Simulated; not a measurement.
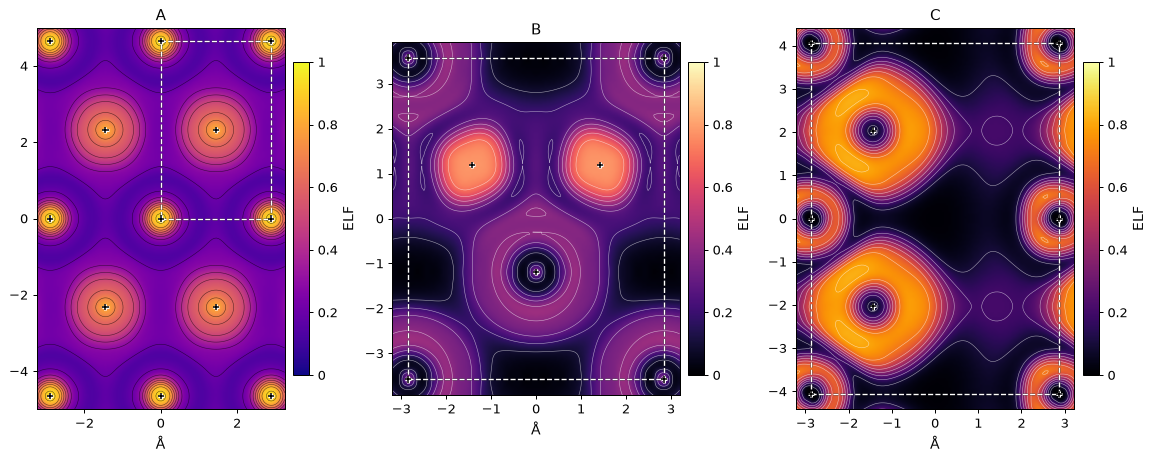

The ELF of 3 systems, each on a plane through atoms (crosses mark nuclei in the plane).

These are results of DFT, r2SCAN, PAW with the program's default frozen-core files, scalar-relativistic, not measurements.

System 1: CuAu, the (011̄) plane of the conventional cell. Space group P4/mmm; a cell that goes back to a database of computed crystals (as listed there, or changed since), not necessarily the ambient phase; computed pressure about −7 GPa in this cell; computed without spin polarisation.

```
Cu Au
1.0
     2.89744    0.00000    0.00000
     0.00000    2.89744    0.00000
     0.00000    0.00000    3.64033
Cu Au
1 1
Direct
  0.50000 0.50000 0.50000
  0.00000 0.00000 0.00000
```

System 2: BiRh, the (110) plane of the conventional cell. Space group P6₃/mmc; a cell that goes back to a database of computed crystals (as listed there, or changed since), not necessarily the ambient phase; computed without spin polarisation.

```
Bi Rh
1.0
     4.13417    0.00000    0.00000
    -2.06708    3.58030    0.00000
     0.00000    0.00000    5.68695
Bi Rh
2 2
Cartesian
  0.0000 2.3869 1.4217
  2.0671 1.1934 4.2652
  0.0000 0.0000 2.8435
  0.0000 0.0000 0.0000
```

System 3: TiSe, the (110) plane of the conventional cell. Space group F-43m; computed without spin polarisation.

```
Ti Se
1.0
     5.75362    0.00000    0.00000
     0.00000    0.00000   -5.75362
     0.00000    5.75362    0.00000
Ti Se
4 4
Cartesian
  2.8768 0.0000 -2.8768
  0.0000 2.8768 -2.8768
  0.0000 0.0000 0.0000
  2.8768 2.8768 0.0000
  1.4384 1.4384 -4.3152
  4.3152 4.3152 -4.3152
  4.3152 1.4384 -1.4384
  1.4384 4.3152 -1.4384
```

**Match each panel to its system.**

Panel A is system 1, CuAu: the plane holds Cu and Au. Cu–Au (2.74 Å): the ELF is about 0.25 at the midpoint: no shared electron pair shows on this line. Panel B is system 2, BiRh: the plane holds Bi and Rh. Bi–Rh (2.78 Å): the ELF is about 0.35 at the midpoint; no localised pair shows between them. Panel C is system 3, TiSe: the plane holds Ti and Se. Ti–Se (2.49 Å): the ELF is about 0.55 at the midpoint.

Timing: 3 timed runs behind this (inputs of 2 to 4 atoms) took 22 to 75 s of wall time each, on one thread (processor not recorded). Launch command of the longest: `dft run input.yaml --threads 1 --pin off --max-ram 4096MiB --backend cpu --events-out ev --progress --plain --runs-dir out`. The program was a development build.
